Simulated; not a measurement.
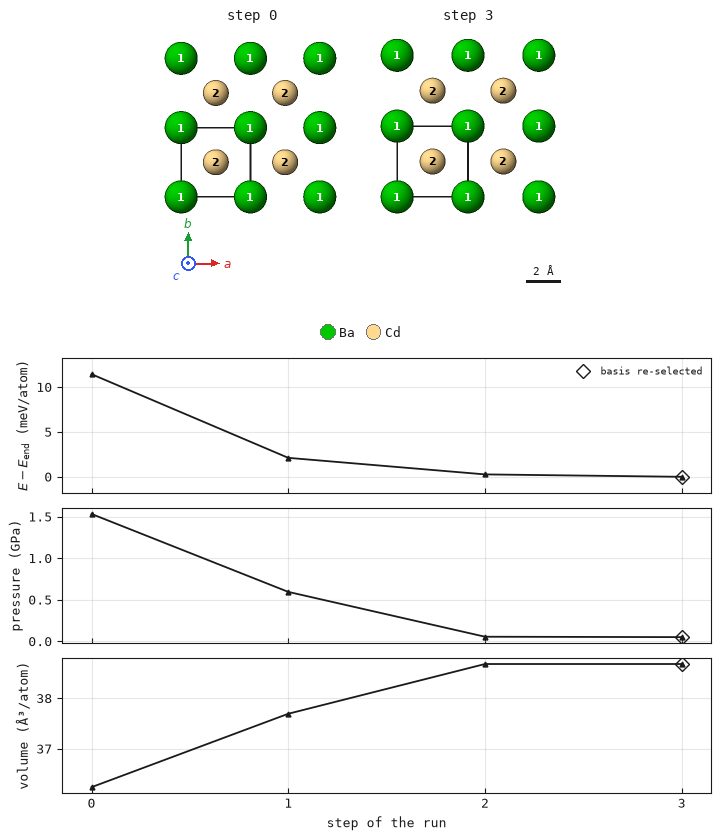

First and last geometry of a relaxation of solid BaCd (a generated structure, set up in Pm-3m), with the history of the run. The picture is a spheres-only view of the cell of the calculation, repeated 2 × 2 × 1 with one cell outlined, seen along the c axis.

Case: Ca → Ba on all its sites, cell and atoms relaxed.

All numbers below come from an electronic-structure code, DFT PBE, scalar-relativistic, plane waves, PAW. (plane-wave cutoff 420 eV; k-point mesh 10 × 10 × 10; occupations gaussian; smearing width 0.1 eV; no spin polarisation; cell and atoms relaxed; force threshold 0.01 eV/Å; at most 60 steps)

What do the curves and the structures tell?

Answer. It converged. The energy falls by 11.4 meV per atom in 2 accepted moves (3 points after the start). All forces vanish by symmetry, so only the cell relaxes. Pressure: 1.53 GPa at the start and 0.05 GPa at the end. The SCF was repeated once at an unchanged geometry on a basis and grid sized afresh for the cell, which shifted the energy by 0.3 meV per atom at most. The atoms keep their places relative to the cell (all moves are under 0.005 Å). Cell: a = b = c 4.169 → 4.261 Å (+2.2 %). Volume +6.7 %. Near-neighbour distances that change, for instance: Ba1–Cd2 3.611 → 3.690 Å. The space group stays Pm-3m (No. 221).

Cost: the PBE cell relaxation behind this (2 atoms in its input) took 18 s of wall time on one thread (processor not recorded). The program was a development build.
